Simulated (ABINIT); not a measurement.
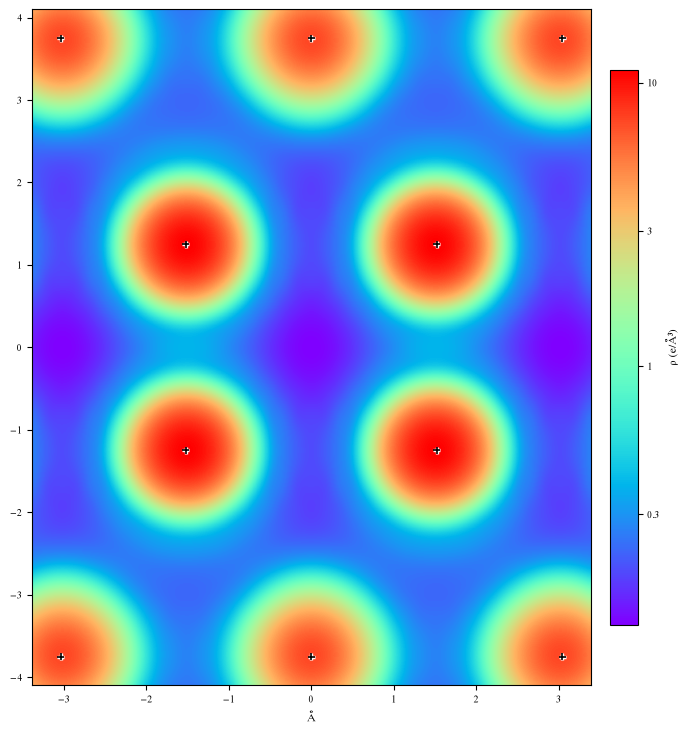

The valence charge density (pseudo) on a plane through atoms (crosses mark nuclei in the plane).

Theory: ABINIT 10.8.3, Kohn-Sham DFT of a periodic cell, PBE, JTH PAW PBE v2.0.

Candidates:
A. GeSe, a = 10.79 Å, b = 3.82 Å, c = 4.38 Å, α = 90.00°, β = 90.00°, γ = 90.00°. Space group Pnma; computed pressure about 3 GPa in this cell.
B. TaGe₂, a = 4.33 Å, b = 4.33 Å, c = 3.04 Å, α = 90.00°, β = 90.00°, γ = 120.00°. Space group P6/mmm; a structure from a database of computed crystals, not necessarily the ambient phase; a generated structure, not necessarily the stable one; computed pressure about 7 GPa in this cell.
C. Mo₂N, a = 4.20 Å, b = 4.20 Å, c = 4.98 Å, α = 114.93°, β = 114.93°, γ = 90.00°. Space group P1; not relaxed (largest force 1.6 eV/Å); computed pressure about 12 GPa in this cell.

### Which candidate gave the map?

Candidate B: TaGe₂ on the (110) plane of the conventional cell, which holds Ta and Ge. Ge–Ge (2.50 Å): ρ is about 0.38 e/Å³ halfway. Ta–Ge (2.93 Å): ρ at the midpoint is about 0.25 e/Å³.

Run times: 3 timed runs behind this (PBE single point; inputs of 3 to 8 atoms) took 83 s to 15 min of wall time each, on 1 to 4 threads or MPI ranks of Arm Neoverse V1 or Arm Neoverse V2. Launch command of the longest: `mpirun --bind-to none -np 4 abinit run.abi > log 2>&1`. The hosts were shared with other jobs, which can slow a run.
